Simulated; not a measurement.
Consider Fe$_{15}$Co.

Space group Pm-3m; spin-polarised. Net moment 42.0 μB in the 16-atom cell of the calculation; not all magnetic orders were tried. r2SCAN tends to overestimate the moments of metals. The cell comes from a database of computed structures, not from a measurement.

```
Fe Co
1.0
     5.72601    0.00000    0.00000
     0.00000    5.72601    0.00000
     0.00000    0.00000    5.72601
Fe Co
15 1
Cartesian
  2.8630 2.8630 2.8630
  2.8630 0.0000 2.8630
  2.8630 2.8630 0.0000
  0.0000 2.8630 2.8630
  2.8630 0.0000 0.0000
  0.0000 0.0000 2.8630
  0.0000 2.8630 0.0000
  1.4184 1.4184 1.4184
  1.4184 4.3076 1.4184
  1.4184 1.4184 4.3076
  4.3076 1.4184 1.4184
  4.3076 4.3076 1.4184
  1.4184 4.3076 4.3076
  4.3076 1.4184 4.3076
  4.3076 4.3076 4.3076
  0.0000 0.0000 0.0000
```

Level of theory: DFT r2SCAN, scalar-relativistic, plane waves, PAW.

Question: Predict the deformation density (crystal less neutral atoms): where will charge gather?

Answer: Co–Fe (2.46 Å): Δρ is +0.016 e/Å³ at the midpoint.
- Fe–Fe (2.47 Å): Δρ is +0.014 e/Å³ at the midpoint.
- Over the whole cell, outside the masked cores, the largest gain lies at the edge of the masked core of Co, and the largest loss lies there too, in other directions.
- The rearranged charge, half the integral of |Δρ|, is about 0.11 e an atom.
- Bader charges: Fe +0.02 and Co −0.26 e. Among metals such charges hang on how the charge between the atoms is shared out.

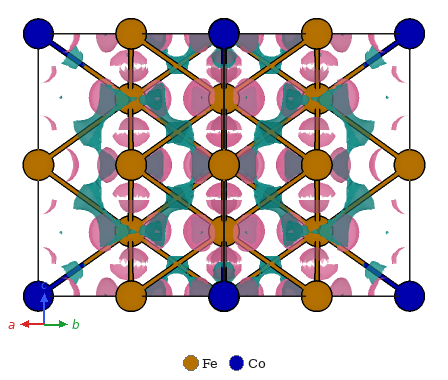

Computed deformation density: teal surfaces at +0.02 and pink ones at −0.02 e/Å³, in the conventional cell seen along [110] (the regions close to the nuclei are left out).

Cores are masked to 0.9 Å (Fe) and 0.8 Å (Co).

The plotted fields are those of the smooth pseudo-waves, so they aren't physical inside the PAW spheres.

The run took 2.9 min on 4 threads of Intel(R) Xeon(R) Platinum 8259CL CPU @ 2.50GHz (Skylake/Cascade Lake) (shared host), peak memory 2.4 GiB.
